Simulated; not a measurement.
# Nudged elastic band of NaB₁₆P₁₆ (charge +1) (part 3 of 3)

NaB₁₆P₁₆ (defect cell, 33 atoms in the cell, total charge +1); DFT PBE, scalar-relativistic, plane waves, PAW, no spin polarisation; cutoff 420 eV, 2×2×2 k-mesh, Gaussian smearing of 0.02 eV. The structure derives from a Materials Project entry. It belongs to a series of runs on one base structure; here: climbing-image band for the jump of Na by 2.65 A.

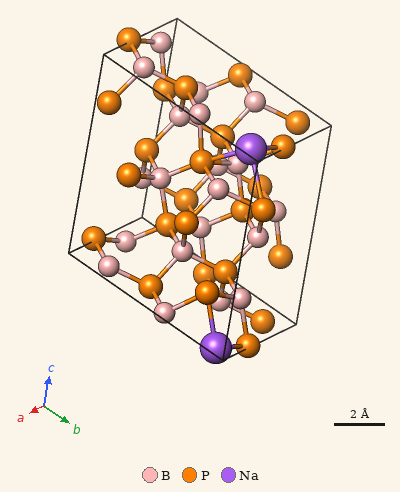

**Figure 1.** The structure as given in the input (ball-and-stick view of the cell of the calculation, seen slightly off an axis).

Output, continued
```
  k-point 3: bands = ["-42.7009", "-14.9307", "-14.9151", "-14.5719", "-5.5026", "-4.5176", "-4.3697", "-4.0336", "-3.6180", "-3.0499", "-2.9861", "-2.6841", "-2.5908", "-2.4642", "-2.2645", "-1.7049", "-1.6325", "-1.1522", "-1.1156", "-0.9046", "0.8179", "1.1035", "1.1439", "1.3110", "1.4033", "1.6064", "2.0873", "2.1897", "2.5296", "2.5725", "2.8647", "2.9377", "3.0240", "3.3099", "3.9908", "4.1534", "4.3795", "4.4533", "4.5099", "4.6340", "4.7306", "4.9236", "5.4108", "5.4676", "5.5026", "5.5452", "5.6347", "5.9563", "6.0435", "6.2124", "6.3483", "6.4376", "6.4748", "6.5262", "6.5874", "6.6268", "6.6687", "6.8165", "6.8772", "6.9062", "6.9354", "7.2841", "7.6748", "7.7452", "7.9527", "8.0877", "8.7498", "9.0698", "11.4412", "11.6342", "12.0048", "12.2603", "12.3470", "12.3803", "12.4766", "12.6099", "12.6531", "12.7853", "12.9216", "13.0922", "13.3045", "13.3396", "13.4542", "13.5957", "13.7621", "13.8748", "13.9626", "14.0354", "14.1396", "14.2688", "14.4216", "14.5743", "14.6324", "14.7212", "14.9372", "14.9845", "15.0758", "15.3529", "15.6121", "15.6873", "15.7528"]
this run last wrote the band of iteration 5 to [file]
--- NEB band (5 images, 5 band iterations, 106 SCF iterations) ---
  forward barrier  = 3.258313 eV
  backward barrier = 3.258313 eV
  lagrangian_above_aufbau_ev (what the smearing adds, to first order; not taken off the barriers): saddle image +0.000000 eV, end points +0.000000 and +0.000000 eV
  climbing image's point = of an order that was not read
  energies are F+E_penalty+E_count in eV, relative to image 0
  image     s (Å)  Δ vs image 0  max|band force component| (eV/Å)
      0    0.0000      0.000000                                 —
      1    0.7194      1.514632                          1.381e-2
  *   2    1.4391      3.258313                          2.260e-2
      3    2.1511      1.544206                          1.270e-2
      4    2.8630     -0.000000                                 —
  climbing-image geometry (image 2):
  cell:  # Å, volume = 376.3455 Å³
    - [-4.7996152734, 2.7710591701, -5.3056159553]
    - [4.7996152734, -2.7710591701, -5.3056159553]
    - [-3.1997435155, -5.5421183402, 5.3056159553]
  atoms:
    - { symbol: B, position: [0.16611748269571286, 0.8321077126175779, 0.5000878176427648] }
    - { symbol: B, position: [0.6660298009323957, 0.3320200894325502, 0.4999124426320008] }
    - { symbol: B, position: [0.29278083308230474, 0.4611971741190701, 0.25453349743218734] }
    - { symbol: B, position: [0.7938985876500713, 0.9608333616352986, 0.25002301718230613] }
    - { symbol: B, position: [0.4179374000823909, 0.08016735891918272, 1.324588146944805e-7] }
    - { symbol: B, position: [0.9180381390891149, 0.5869815253676195, 1.3063345320751818e-7] }
    - { symbol: B, position: [0.03824729551007927, 0.20666370438927378, 0.745466274640191] }
    - { symbol: B, position: [0.5438757082620596, 0.710810464982125, 0.7499768374565857] }
    - { symbol: B, position: [0.5671776465222815, 0.9102139622534131, 0.4820739102966301] }
    - { symbol: B, position: [0.08510380561011227, 0.4281398825337712, 0.5179258601093744] }
    - { symbol: B, position: [0.7065561340660539, 0.5406188387868207, 0.2501637118145896] }
    - { symbol: B, position: [0.22451268848758352, 0.04511975779980572, 0.27411903089213885] }
    - { symbol: B, position: [0.8163551694308477, 0.18372655514363367, 9.410871398274345e-7] }
    - { symbol: B, position: [0.3434541426047664, 0.6484258435868199, 0.9999998994637207] }
    - { symbol: B, position: [0.45639267895433117, 0.290454965213867, 0.7498362886593852] }
    - { symbol: B, position: [0.9503946299955022, 0.7710004263920117, 0.7258813315981574] }
    - { symbol: P, position: [0.9774715939275851, 0.6423112331465762, 0.49188833469467447] }
    - { symbol: P, position: [0.4855831302776462, 0.15042289235122447, 0.5081114500865596] }
    - { symbol: P, position: [0.11328542467435838, 0.30296102321912477, 0.2854983149586125] }
    - { symbol: P, position: [0.6077728501012729, 0.7688187803709552, 0.24875324831249412] }
    - { symbol: P, position: [0.2556895836847158, 0.8726511193274629, -2.0435089290171682e-7] }
    - { symbol: P, position: [0.722903475759827, 0.40679675525914794, 4.884564554219484e-8] }
    - { symbol: P, position: [0.8277870439573473, 0.017462606630570573, 0.714501122488744] }
    - { symbol: P, position: [0.3590197873642389, 0.52006544614481, 0.7512466780124472] }
    - { symbol: P, position: [0.3953487757141255, 0.7308813128059518, 0.49956144394919366] }
    - { symbol: P, position: [0.8957872344558201, 0.23131978599385508, 0.5004383646794643] }
    - { symbol: P, position: [0.5194491210856764, 0.35215646894147773, 0.2503956459474713] }
    - { symbol: P, position: [0.02384957837525381, 0.8557596222071192, 0.2536206421426858] }
    - { symbol: P, position: [0.6470214441145287, 0.9828813216067849, -1.6234983801766134e-8] }
    - { symbol: P, position: [0.14404809526930643, 0.47458267077968486, 0.9999999517700271] }
    - { symbol: P, position: [0.2690536545116739, 0.10176093730861452, 0.7496045395168396] }
    - { symbol: P, position: [0.7702291428100523, 0.602139131402669, 0.7463795793602649] }
    - { symbol: Na, position: [1.036045898490964, 1.03576524668113, -2.681786861484834e-7] }
```

The last band as extended XYZ (Å, eV, eV/Å)
```
33
Lattice="-4.7996 2.7711 -5.3056 4.7996 -2.7711 -5.3056 -3.1997 -5.5421 5.3056" Properties=species:S:1:pos:R:3:forces:R:3 image=0 energy=-16091.05157
B     1.5368   -4.6514   -2.6272   -0.0019  -0.0012   0.0003
B    -3.2027   -1.7760   -2.6271   -0.0004   0.0003  -0.0008
B     0.0055   -1.8605   -2.6702    0.0006  -0.0013   0.0013
B    -0.0019   -1.8587   -7.9442   -0.0004   0.0000   0.0006
B    -1.5301    0.8835   -2.6305   -0.0034   0.0020   0.0000
B    -1.6102    0.9298   -7.9612   -0.0039   0.0015   0.0043
B    -1.5858   -4.6167    2.6354    0.0011   0.0003   0.0015
B    -1.5911   -4.6111   -2.6386   -0.0002  -0.0006   0.0008
B     0.0013   -3.6861   -5.2992    0.0009   0.0006  -0.0021
B    -0.0069   -3.7003    0.0064    0.0006  -0.0003  -0.0017
B    -1.5951   -0.9272   -5.3073    0.0006   0.0003   0.0004
B    -1.6768   -0.9690   -0.0202    0.0007  -0.0034   0.0012
B    -3.1156    1.7986   -5.3408    0.0011   0.0007   0.0020
B    -1.6192   -6.4547   -0.0013   -0.0012   0.0009   0.0005
B    -3.1942   -3.6970   -0.0017    0.0002  -0.0008   0.0009
B    -3.1990   -3.6053   -5.3258    0.0045   0.0005   0.0008
P    -3.2101   -1.8125   -5.9723   -0.0020   0.0016  -0.0006
P    -3.2350   -1.8557   -0.6666   -0.0022   0.0003  -0.0010
P    -0.0010   -1.8941   -0.7040   -0.0006  -0.0002  -0.0005
P    -0.0026   -1.8510   -5.9668    0.0007   0.0005   0.0002
P     3.1649   -1.8272   -5.9828   -0.0012  -0.0002  -0.0006
P    -1.5589    0.9001   -5.9904    0.0020  -0.0015  -0.0002
P    -6.3596   -1.8232   -0.7039    0.0008   0.0005  -0.0013
P    -1.5981   -4.6144   -0.6612   -0.0003  -0.0007  -0.0004
P    -0.0143   -3.6986   -3.3258   -0.0016   0.0010  -0.0014
P    -4.8035   -0.9094   -3.3258   -0.0002   0.0016  -0.0014
P    -1.5832   -0.9318   -3.3224    0.0015  -0.0026  -0.0001
P     3.0883   -3.7578   -3.2630   -0.0008   0.0000  -0.0001
P     1.7170   -0.9914   -8.5699   -0.0020   0.0016  -0.0001
P    -1.6034   -6.4638    1.9815    0.0020  -0.0006  -0.0022
P    -3.1843   -3.7050    1.9832    0.0037   0.0001  -0.0003
P    -3.2008   -3.5665   -3.2631    0.0000  -0.0005   0.0004
Na    0.0091   -0.0052   -9.6741    0.0012  -0.0003  -0.0008
33
Lattice="-4.7996 2.7711 -5.3056 4.7996 -2.7711 -5.3056 -3.1997 -5.5421 5.3056" Properties=species:S:1:pos:R:3:forces:R:3 image=1 energy=-16089.53694
B     1.5853   -4.6211   -2.6340   -0.0568  -0.0195  -0.0586
B    -3.2047   -1.8334   -2.6340   -0.0115   0.0589  -0.0586
B    -0.0034   -1.8736   -2.6568    0.0113   0.0202  -0.1351
B     0.0015   -1.8487   -7.9711   -0.0012   0.0002  -0.0373
B    -1.6034    0.9257   -2.6422    0.0884  -0.0511  -0.0977
B    -1.5881    0.9169   -7.9778   -0.0018   0.0011  -0.0632
B    -1.5788   -4.6024    2.6488   -0.0118  -0.0199  -0.1351
B    -1.5980   -4.6191   -2.6654   -0.0008   0.0010  -0.0373
B     0.0649   -3.6465   -5.2839   -0.1962  -0.1202  -0.1166
B    -0.0093   -3.7751    0.0217    0.0060   0.2300  -0.1166
B    -1.5935   -0.9278   -5.2809    0.0096  -0.0060  -0.0557
B    -1.7319   -1.0117   -0.0158    0.0302   0.0473  -0.3014
B    -3.0488    1.7603   -5.3417   -0.0658   0.0380  -0.2852
B    -1.6959   -6.4104    0.0379    0.2039  -0.1177  -0.1281
B    -3.1930   -3.6981    0.0247    0.0100  -0.0053  -0.0557
B    -3.1896   -3.5363   -5.3214   -0.0258  -0.0499  -0.3013
P    -3.1883   -1.7875   -5.9777   -0.0389   0.0517  -0.0631
P    -3.2458   -1.8872   -0.6721   -0.0642   0.0078  -0.0631
P    -0.0033   -2.0222   -0.7179   -0.0021   0.4370  -0.2131
P    -0.0160   -1.8321   -5.9707    0.0364  -0.0438  -0.0280
P     3.0370   -1.7534   -6.0060    0.3808  -0.2199  -0.1850
P    -1.5158    0.8752   -5.9885   -0.0065   0.0037  -0.0759
P    -6.2497   -1.7571   -0.7179   -0.3795  -0.2167  -0.2131
P    -1.6211   -4.6122   -0.6651    0.0562  -0.0096  -0.0280
P     0.0054   -3.6995   -3.3222   -0.0371  -0.0015  -0.0941
P    -4.7928   -0.9260   -3.3222   -0.0172   0.0329  -0.0941
P    -1.5993   -0.9254   -3.2924    0.0182  -0.0133  -0.0875
P     3.1583   -3.7246   -3.3061   -0.1151  -0.0652  -0.0359
P     1.6391   -0.9463   -8.6278    0.1270  -0.0733  -0.0086
P    -1.6097   -6.4601    2.0197    0.0220  -0.0127  -0.1218
P    -3.1979   -3.6944    2.0132    0.0206  -0.0091  -0.0875
P    -3.1946   -3.6439   -3.3061   -0.0011   0.1323  -0.0359
Na    0.0030   -0.0017  -10.2922    0.0129  -0.0075   3.4182
33
Lattice="-4.7996 2.7711 -5.3056 4.7996 -2.7711 -5.3056 -3.1997 -5.5421 5.3056" Properties=species:S:1:pos:R:3:forces:R:3 image=2 energy=-16087.79326
B     1.5963   -4.6170   -2.6429    0.0007   0.0001  -0.0058
B    -3.2027   -1.8450   -2.6429    0.0003  -0.0007  -0.0058
B    -0.0061   -1.8773   -2.6499    0.0003   0.0004  -0.0012
B     0.0012   -1.8482   -7.9834    0.0010   0.0033  -0.0021
B    -1.6212    0.9360   -2.6428    0.0036  -0.0021  -0.0019
B    -1.5889    0.9174   -7.9851   -0.0010   0.0006  -0.0049
B    -1.5770   -4.5982    2.6558   -0.0002  -0.0005  -0.0012
B    -1.5985   -4.6190   -2.6778   -0.0023  -0.0025  -0.0021
B     0.1039   -3.6223   -5.2808    0.0033   0.0001   0.0066
B    -0.0108   -3.8210    0.0248    0.0015  -0.0030   0.0066
B    -1.5969   -0.9266   -5.2898   -0.0046  -0.0001   0.0031
B    -1.7381   -1.0221    0.0238    0.0078  -0.0182  -0.0030
B    -3.0364    1.7530   -5.3060   -0.0018   0.0011  -0.0052
B    -1.7360   -6.3872    0.0431    0.0038  -0.0022   0.0012
B    -3.1957   -3.6959    0.0159   -0.0022   0.0041   0.0031
B    -3.1837   -3.5258   -5.2818    0.0197   0.0023  -0.0029
P    -3.1826   -1.7974   -5.9842   -0.0086  -0.0009   0.0158
P    -3.2345   -1.8873   -0.6786   -0.0035   0.0078   0.0158
P    -0.0032   -2.1079   -0.6937    0.0002   0.0092   0.0194
P    -0.0230   -1.8249   -5.9839    0.0009  -0.0106   0.0110
P     2.9612   -1.7096   -5.9865    0.0060  -0.0035   0.0216
P    -1.5172    0.8760   -5.9938   -0.0077   0.0044   0.0077
P    -6.1755   -1.7144   -0.6937   -0.0079  -0.0048   0.0194
P    -1.6308   -4.6098   -0.6783    0.0097   0.0045   0.0110
P     0.0120   -3.6984   -3.3249   -0.0023   0.0014  -0.0145
P    -4.7905   -0.9322   -3.3249   -0.0024   0.0013  -0.0145
P    -1.6041   -0.9241   -3.2959   -0.0061  -0.0090  -0.0086
P     3.1813   -3.7109   -3.3213    0.0090   0.0086  -0.0224
P     1.6120   -0.9307   -8.6476   -0.0121   0.0070  -0.0201
P    -1.6133   -6.4580    2.0234    0.0095  -0.0055  -0.0053
P    -3.2015   -3.6908    2.0097    0.0047   0.0098  -0.0085
P    -3.1950   -3.6707   -3.3213   -0.0029  -0.0121  -0.0224
Na   -0.0013    0.0008  -10.9922   -0.0164   0.0094   0.0102
33
Lattice="-4.7996 2.7711 -5.3056 4.7996 -2.7711 -5.3056 -3.1997 -5.5421 5.3056" Properties=species:S:1:pos:R:3:forces:R:3 image=3 energy=-16089.50736
B     1.6002   -4.6163   -2.6499    0.0231   0.0023   0.0632
B    -3.2014   -1.8488   -2.6499    0.0096  -0.0211   0.0632
B    -0.0066   -1.8899   -2.6464    0.0011  -0.0669   0.1199
B     0.0001   -1.8472   -7.9897   -0.0022   0.0061   0.0679
B    -1.6374    0.9453   -2.6453   -0.0791   0.0457   0.0893
B    -1.5895    0.9177   -7.9880   -0.0003   0.0002   0.0830
B    -1.5664   -4.5915    2.6593    0.0585   0.0324   0.1199
B    -1.6000   -4.6186   -2.6841   -0.0063  -0.0011   0.0679
B     0.1059   -3.6237   -5.2825    0.0155  -0.0073   0.0976
B    -0.0086   -3.8220    0.0232    0.0141  -0.0098   0.0976
B    -1.6018   -0.9246   -5.3046   -0.0247   0.0091   0.0293
B    -1.6807   -0.9845    0.0271    0.3011   0.1850   0.1214
B    -3.0944    1.7865   -5.3007   -0.2960   0.1709   0.1304
B    -1.7331   -6.3889    0.0389    0.0198  -0.0114   0.0802
B    -3.1999   -3.6926    0.0010   -0.0203   0.0169   0.0293
B    -3.1876   -3.5943   -5.2785   -0.0096  -0.3533   0.1214
P    -3.1846   -1.8267   -5.9864   -0.0143  -0.1513   0.0998
P    -3.2101   -1.8708   -0.6808    0.1239   0.0880   0.0998
P     0.0012   -2.0825   -0.6355    0.0272   0.1353   0.4119
P    -0.0240   -1.8252   -5.9943   -0.0016  -0.0128   0.0550
P     2.9844   -1.7230   -5.9319    0.1285  -0.0742   0.3943
P    -1.5453    0.8922   -5.9974   -0.1475   0.0851   0.0881
P    -6.1953   -1.7309   -0.6355   -0.1036  -0.0912   0.4119
P    -1.6310   -4.6087   -0.6887    0.0103   0.0078   0.0550
P     0.0149   -3.7000   -3.3259    0.0167  -0.0064   0.0910
P    -4.7877   -0.9340   -3.3259    0.0138  -0.0113   0.0910
P    -1.6102   -0.9267   -3.3108   -0.0316  -0.0208   0.0248
P     3.1863   -3.7065   -3.3265    0.0332   0.0253   0.0636
P     1.6024   -0.9251   -8.6517   -0.0532   0.0307   0.0712
P    -1.6100   -6.4600    2.0143    0.0240  -0.0138   0.0578
P    -3.2023   -3.6843    1.9948    0.0022   0.0377   0.0248
P    -3.1963   -3.6772   -3.3265   -0.0053  -0.0414   0.0636
Na   -0.0057    0.0033  -11.6916   -0.0270   0.0156  -3.4850
33
Lattice="-4.7996 2.7711 -5.3056 4.7996 -2.7711 -5.3056 -3.1997 -5.5421 5.3056" Properties=species:S:1:pos:R:3:forces:R:3 image=4 energy=-16091.05157
B     1.6068   -4.6129   -2.6464   -0.0006   0.0003  -0.0017
B    -3.2010   -1.8560   -2.6464   -0.0009  -0.0006  -0.0021
B    -0.0007   -1.9368   -2.6730   -0.0045  -0.0005   0.0008
B    -0.0055   -1.8451   -7.9601   -0.0002   0.0008   0.0009
B    -1.6840    0.9724   -2.6880   -0.0011  -0.0007   0.0020
B    -1.5805    0.9126   -7.9597    0.0012  -0.0009   0.0005
B    -1.5230   -4.5731    2.6326   -0.0007   0.0034   0.0012
B    -1.6047   -4.6149   -2.6545   -0.0006  -0.0003   0.0004
B     0.0630   -3.6618   -5.2800    0.0019   0.0012   0.0003
B     0.0029   -3.7661    0.0257    0.0004  -0.0003  -0.0008
B    -1.6140   -0.9254   -5.3230   -0.0011  -0.0004   0.0015
B    -1.6087   -0.9310    0.0142    0.0002   0.0006   0.0008
B    -3.1894    1.8413   -5.3084    0.0039  -0.0015   0.0043
B    -1.6696   -6.4256    0.0223    0.0034  -0.0020   0.0000
B    -3.2053   -3.6816   -0.0174   -0.0006   0.0013   0.0013
B    -3.1978   -3.6834   -5.2914    0.0004   0.0000   0.0006
P    -3.1959   -1.8617   -5.9786    0.0002  -0.0016  -0.0014
P    -3.1855   -1.8435   -0.6730    0.0016  -0.0010  -0.0014
P     0.0011   -1.9756   -0.6102    0.0000   0.0005   0.0004
P    -0.0154   -1.8371   -5.9752   -0.0037  -0.0001  -0.0003
P     3.0826   -1.7797   -5.9171    0.0020  -0.0016  -0.0001
P    -1.5964    0.9217   -5.9769   -0.0020   0.0006  -0.0022
P    -6.2881   -1.7843   -0.6102    0.0008   0.0000  -0.0001
P    -1.6166   -4.6103   -0.6696   -0.0015   0.0026  -0.0001
P     0.0103   -3.7296   -3.3195    0.0020  -0.0016  -0.0006
P    -4.7643   -0.9153   -3.3194    0.0023  -0.0003  -0.0010
P    -1.6397   -0.9478   -3.3567   -0.0008  -0.0005  -0.0013
P     3.1980   -3.6987   -3.3140    0.0003   0.0007  -0.0004
P     1.5589   -0.9001   -8.6432   -0.0020   0.0015  -0.0002
P    -1.5651   -6.4860    1.9756    0.0012   0.0002  -0.0006
P    -3.1988   -3.6480    1.9488    0.0006   0.0002  -0.0005
P    -3.1971   -3.6911   -3.3140   -0.0007  -0.0005   0.0002
Na   -0.0091    0.0052  -12.3270   -0.0012   0.0003  -0.0008
```

Cost: a run of the PBE path search behind this (33 atoms in its input) took 1.7 min (wall time) on 4 threads of Intel Xeon Platinum 8259CL (Skylake/Cascade Lake), with a peak memory of 1.5 GiB. Command: `dft run input.yaml --threads 4 --pin off --max-ram 8192MiB --backend cpu --events-out ev --progress --plain --runs-dir out`. The host was shared with other jobs. The program was a development build.
